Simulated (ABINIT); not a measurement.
# SnS (Cmcm) in ABINIT: convergence with k mesh

Aim: find how far k mesh must go before the results for SnS settle, at LDA. This setting moves, with any that are tied to it; all else stays.

Program: ABINIT 10.8.3 (patched build). These are calculated values, not measurements. Logs are shortened: lines on timing, memory, paths and dates and some standing lists are left out, and cuts for length are marked. The log counts tension as positive stress, the text compression.

## (1) Starting point

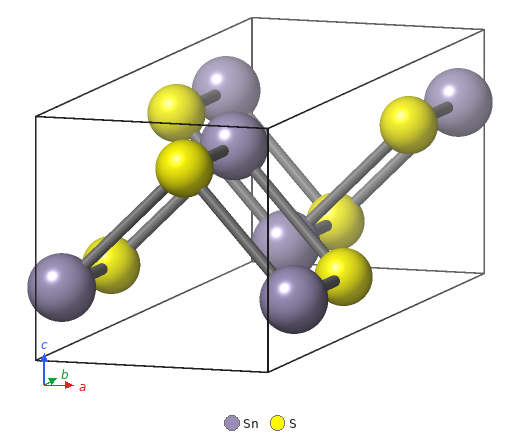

The structure, seen slightly off an axis (tin purple, sulfur yellow).

Measurements of this composition are mostly on another form, of space group No. 62.

## (2) With k mesh 1 × 1 × 1

The input, run.abi:

```
# Pseudopotentials
pp_dirpath "./"
pseudos "Sn.LDA_PW-JTH.xml, S.LDA_PW-JTH.xml"

# Structure
acell 6.1032021104 6.1032021104 4.177 Angstrom
rprim
     0.3398216154    -0.9404899094     0.0000000000
     0.3398216154     0.9404899094     0.0000000000
     0.0000000000     0.0000000000     1.0000000000
ntypat 2
znucl 50 16
natom 4
typat 1 1 2 2
xred
     0.1200000000     0.8800000000     0.7500000000
     0.8800000000     0.1200000000     0.2500000000
     0.3490000000     0.6510000000     0.7500000000
     0.6510000000     0.3490000000     0.2500000000
chkprim 0
chksymtnons 0
tolsym 1.0e-6

# Plane-wave basis
ecut 22.0
pawecutdg 44.0

# k points
kptopt 1
ngkpt 1 1 1
nshiftk 1
shiftk 0.0 0.0 0.0

# Exchange and correlation
ixc 7

# Bands and occupations
nband 24
occopt 3
tsmear 0.00367493

# SCF cycle
nstep 100
tolvrs 1.0e-9

# Output
iomode 3
prtwf 0
prtden 0
prteig 0
prtebands 0
enunit 1
```

Potentials or basis: JTH PAW LDA v2.0.

The run is started by

```sh
abinit run.abi > log 2>&1
```

run.abo:

```text
.Version 10.8.3 of ABINIT
 Symmetries : space group Cm c m (# 63); Bravais oC (1-face-center ortho.)
================================================================================
 Values of the parameters that define the memory need of the present run
     intxc =       0    ionmov =       0      iscf =      17    lmnmax =      18
     lnmax =       6     mgfft =      50  mpssoang =       3    mqgrid =    3001
     natom =       4  nloc_mem =       2    nspden =       1   nspinor =       1
    nsppol =       1      nsym =       8    n1xccc =       1    ntypat =       2
    occopt =       3   xclevel =       1
       mpw =        1664          nfft =       90000          nkpt =           1
 PAW method is used; the additional fine FFT grid is defined by:
   mgfftf=        72    nfftf =    248832
================================================================================
================================================================================

--------------------------------------------------------------------------------
------------- Echo of variables that govern the present computation ------------
--------------------------------------------------------------------------------
 -outvars: echo values of preprocessed input variables --------
            acell      1.1533380480E+01  1.1533380480E+01  7.8933860279E+00 Bohr
              amu      1.18710000E+02  3.20660000E+01
          chkprim           0
      chksymtnons           0
             ecut      2.20000000E+01 Hartree
           enunit           1
              ixc           7
         kptrlatt        1    0    0      0    1    0      0    0    1
          kptrlen      7.83858397E+00
            natom           4
            nband          24
            ngfft          50      50      36
          ngfftdg          72      72      48
             nkpt           1
            nstep         100
             nsym           8
           ntypat           2
           occopt           3
[... 214 lines left out ...]
iteration_state     : {dtset: 1, }
comment             : '"Double-counting" decomposition of free energy'
band_energy         : -1.17944275940063E+01
Ewald energy        : -1.12436814269286E+02
psp_core            :  3.27715061617844E+00
xc_dc               : -5.88861496554670E+01
PAW spherical_terms :  1.93091584158786E+01
internal            : -1.60531082486702E+02
'-kT*entropy'       : -4.95569528651439E-10
total_energy_dc     : -1.60531082487197E+02
total_energy_dc_eV  : -4.36827329004457E+03
...

--- !EnergyTermsWithPAWCore
iteration_state     : {dtset: 1, }
comment             : 'Components of total free energy, including PAW core contributions'
Total energy        : -1.31401207234232E+04
Total energy DC     : -1.31401207181859E+04
Total energy (eV)   : -3.57560900323889E+05
Total energy DC (eV): -3.57560900181373E+05
...

 Cartesian components of stress tensor (hartree/bohr^3)
  sigma(1 1)=  1.50535146E-04  sigma(3 2)=  0.00000000E+00
  sigma(2 2)=  2.28401996E-04  sigma(3 1)=  0.00000000E+00
  sigma(3 3)= -2.87196773E-04  sigma(2 1)=  0.00000000E+00

-Cartesian components of stress tensor (GPa)         [Pressure= -8.9970E-01 GPa]
- sigma(1 1)=  4.42889690E+00  sigma(3 2)=  0.00000000E+00
- sigma(2 2)=  6.71981871E+00  sigma(3 1)=  0.00000000E+00
- sigma(3 3)= -8.44962078E+00  sigma(2 1)=  0.00000000E+00

== END DATASET(S) ==============================================================
================================================================================

 -outvars: echo values of variables after computation  --------
            acell      1.1533380480E+01  1.1533380480E+01  7.8933860279E+00 Bohr
           etotal     -1.6053108249E+02
            fcart      6.3283741791E-18 -2.9257764394E-02 -1.8988501444E-30
                       6.8196430603E-19  2.9257764394E-02 -3.0981239199E-30
                       8.9613957502E-18 -5.6179180244E-02  2.4984870322E-30
                      -1.5971734235E-17  5.6179180244E-02  2.4984870322E-30
            rprim      3.3982161540E-01 -9.4048990940E-01  0.0000000000E+00
                       3.3982161540E-01  9.4048990940E-01  0.0000000000E+00
                       0.0000000000E+00  0.0000000000E+00  1.0000000000E+00
           strten      1.5053514581E-04  2.2840199550E-04 -2.8719677301E-04
                       0.0000000000E+00  0.0000000000E+00  0.0000000000E+00
           xangst      2.0740000003E+00  4.3623999999E+00  3.1327500000E+00
                       2.0740000003E+00 -4.3623999999E+00  1.0442500000E+00
                       2.0740000003E+00  1.7334800000E+00  3.1327500000E+00
                       2.0740000003E+00 -1.7334800000E+00  1.0442500000E+00
             xred      1.2000000000E-01  8.8000000000E-01  7.5000000000E-01
                       8.8000000000E-01  1.2000000000E-01  2.5000000000E-01
                       3.4900000000E-01  6.5100000000E-01  7.5000000000E-01
                       6.5100000000E-01  3.4900000000E-01  2.5000000000E-01
 Calculation completed.
```

It took 4 s on 1 thread of Arm Neoverse V2, shared host; peak memory 0.12 GiB.

What came out:

```
Free energy                                           : -4368.2733 eV
Pressure                                              : -0.9 GPa
Largest force                                         : 2.889 eV/Å
Band gap on the k mesh                                : 4.13 eV, direct
Valence electrons inside the program's atomic spheres : Sn 11.81; S 3.56
```

## (3) With k mesh 2 × 2 × 2

run.abi: that of step 2 with these lines changed.

```diff
@@ -29,3 +29,3 @@
 kptopt 1
-ngkpt 1 1 1
+ngkpt 2 2 2
 nshiftk 1
```

Potentials or basis: JTH PAW LDA v2.0.

The run is started by

```sh
abinit run.abi > log 2>&1
```

Wall time 12 s (1 thread of Arm Neoverse V2, shared host); peak memory 0.12 GiB.

It converged, with:

* Free energy: -4367.6507 eV
* Pressure: -4.1 GPa
* Largest force: 1.258 eV/Å
* Band gap on the k mesh: 0.73 eV, indirect (least direct gap 1.05 eV)
* Valence electrons inside the program's atomic spheres: Sn 11.77; S 3.52

## (4) With k mesh 3 × 3 × 3

run.abi: that of step 3 with these lines changed.

```diff
@@ -29,3 +29,3 @@
 kptopt 1
-ngkpt 2 2 2
+ngkpt 3 3 3
 nshiftk 1
```

The run is started by

```sh
abinit run.abi > log 2>&1
```

Wall time 24 s (1 thread of Arm Neoverse V2, shared host); peak memory 0.13 GiB.

Results (log left out):

- Free energy: -4368.3527 eV
- Pressure: -5.6 GPa
- Largest force: 0.581 eV/Å
- Band gap on the k mesh: 1.04 eV, direct
- Valence electrons inside the program's atomic spheres: Sn 11.78; S 3.51

## (5) With k mesh 4 × 4 × 4

run.abi: that of step 4 with these lines changed.

```diff
@@ -29,3 +29,3 @@
 kptopt 1
-ngkpt 3 3 3
+ngkpt 4 4 4
 nshiftk 1
```

The run is started by

```sh
abinit run.abi > log 2>&1
```

Run time: 60 s. Hardware: 1 thread of Arm Neoverse V2, shared host; peak memory 0.16 GiB.

The run converged. Its results:

```
Free energy                                           : -4368.3916 eV
Pressure                                              : -5.7 GPa
Largest force                                         : 0.581 eV/Å
Band gap on the k mesh                                : 0.77 eV, indirect (least direct gap 1.12 eV)
Valence electrons inside the program's atomic spheres : Sn 11.78; S 3.51
```

## (6) With k mesh 5 × 5 × 5

run.abi: that of step 5 with these lines changed.

```diff
@@ -29,3 +29,3 @@
 kptopt 1
-ngkpt 4 4 4
+ngkpt 5 5 5
 nshiftk 1
```

Potentials or basis: JTH PAW LDA v2.0.

The run is started by

```sh
abinit run.abi > log 2>&1
```

Run time: 86 s. Hardware: 1 thread of Arm Neoverse V2, shared host; peak memory 0.17 GiB.

The run converged. Its results:

```yaml
Free_energy: -4368.3670 eV
Pressure: -5.7 GPa
Largest_force: 0.546 eV/Å
Band_gap_on_the_k_mesh: 0.94 eV, indirect (least direct gap 1.19 eV)
Valence_electrons_inside_the_program's_atomic_spheres: Sn 11.78; S 3.51
```

## (7) With k mesh 6 × 6 × 6

run.abi: that of step 6 with these lines changed.

```diff
@@ -29,3 +29,3 @@
 kptopt 1
-ngkpt 5 5 5
+ngkpt 6 6 6
 nshiftk 1
```

The run is started by

```sh
abinit run.abi > log 2>&1
```

Wall time 2.6 min (1 thread of Arm Neoverse V2, shared host); peak memory 0.23 GiB.

The run converged. Its results:

- Free energy: -4368.3670 eV
- Pressure: -5.7 GPa
- Largest force: 0.555 eV/Å
- Band gap on the k mesh: 0.57 eV, indirect (least direct gap 0.62 eV)
- Valence electrons inside the program's atomic spheres: Sn 11.78; S 3.51

## (8) With k mesh 8 × 8 × 8

run.abi: that of step 7 with these lines changed.

```diff
@@ -29,3 +29,3 @@
 kptopt 1
-ngkpt 6 6 6
+ngkpt 8 8 8
 nshiftk 1
```

The run is started by

```sh
abinit run.abi > log 2>&1
```

Wall time 5.3 min (1 thread of Arm Neoverse V2, shared host); peak memory 0.34 GiB.

Results (log left out):

```
Free energy                                           : -4368.3687 eV
Pressure                                              : -5.7 GPa
Largest force                                         : 0.550 eV/Å
Band gap on the k mesh                                : 0.69 eV, indirect (least direct gap 1.10 eV)
Valence electrons inside the program's atomic spheres : Sn 11.78; S 3.51
```

## (9) Result

| k mesh | energy less the tightest run, at zero smearing (meV/atom) | pressure (GPa) | largest force (eV/Å) | gap on the mesh (eV) | SCF cycles | CPU time (s) | peak memory (GiB) |
| --- | --- | --- | --- | --- | --- | --- | --- |
| 1 × 1 × 1 | 23.73 | -0.90 | 2.889 | 4.131 | 12 | 4 | 0.12 |
| 2 × 2 × 2 | 180.69 | -4.06 | 1.258 | 0.726 | 11 | 12 | 0.12 |
| 3 × 3 × 3 | 4.28 | -5.57 | 0.581 | 1.041 | 10 | 24 | 0.13 |
| 4 × 4 × 4 | -5.64 | -5.74 | 0.581 | 0.770 | 11 | 60 | 0.16 |
| 5 × 5 × 5 | 0.47 | -5.74 | 0.546 | 0.936 | 11 | 86 | 0.17 |
| 6 × 6 × 6 | 0.53 | -5.71 | 0.555 | 0.572 | 11 | 160 | 0.23 |
| 8 × 8 × 8 | 0.00 | -5.72 | 0.550 | 0.688 | 11 | 320 | 0.34 |

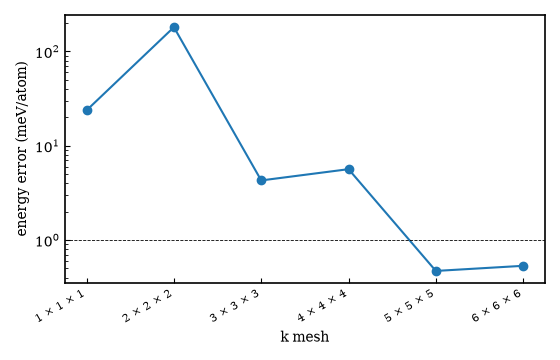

Size of the energy error against the tightest run, which is left out; errors under 0.01 meV/atom are drawn at 0.01, and the dashed line marks 1 meV/atom.

Against the tightest run, the energy stays within 1 meV/atom from 5 × 5 × 5 on; the pressure stays within 0.1 GPa from 4 × 4 × 4 on. Not settled before the last step: the largest force (to 0.005 eV/Å), the gap on the mesh (to 0.01 eV). Meshes of other sizes hit other points, so gaps and Fermi surfaces needn't settle smoothly. The tightest run that finished is the yardstick and may itself not be fully converged.

Caveats: spin-orbit coupling is left out, which moves the levels of the heavy elements; the cell was measured hot, at 905 K.
